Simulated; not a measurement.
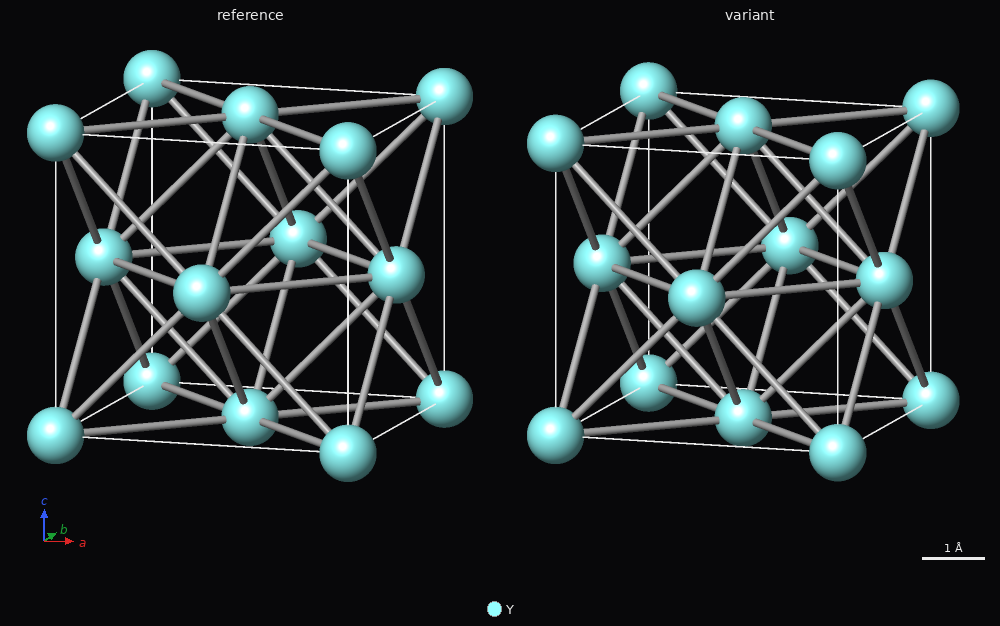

Left: a symmetric starting cell of Y. Right: the same structure after one change, at the same scale. Style: ball-and-stick. Shown: the conventional cell (4 times the calculation's cell), slightly off an axis. Lengths and directions refer to the drawn axes.

All numbers below come from DFT r2SCAN, scalar-relativistic, plane waves, PAW. Settings: plane-wave cutoff 500 eV; k-point mesh 14 × 14 × 14; occupations gaussian; smearing width 0.1 eV; no spin polarisation.

Question: Which change leads from the left to the right?

Answer: All lengths are scaled by −3.5 % (volume −10.0 %), the atoms keeping their fractional coordinates. No relaxation follows. The starting cell wasn't computed here and needn't be at equilibrium, so the pressure needn't be due to the change alone.

Question: And its effect?

Answer: Near-neighbour distances before and after: Y–Y 3.514 → 3.392 Å. The space group stays Fm-3m (No. 225). The pressure is 9.2 GPa (not all of it need come from the change, since the unchanged cell can be under pressure at this level too). All forces vanish by symmetry.

Time and hardware: the r2SCAN single point behind this took 5.2 s of wall time on one thread (processor not recorded). Launch command: `dft run input.yaml --threads 1 --pin off --max-ram 1331MiB --backend cpu --events-out ev --progress --plain --runs-dir out`. The program was a development build.
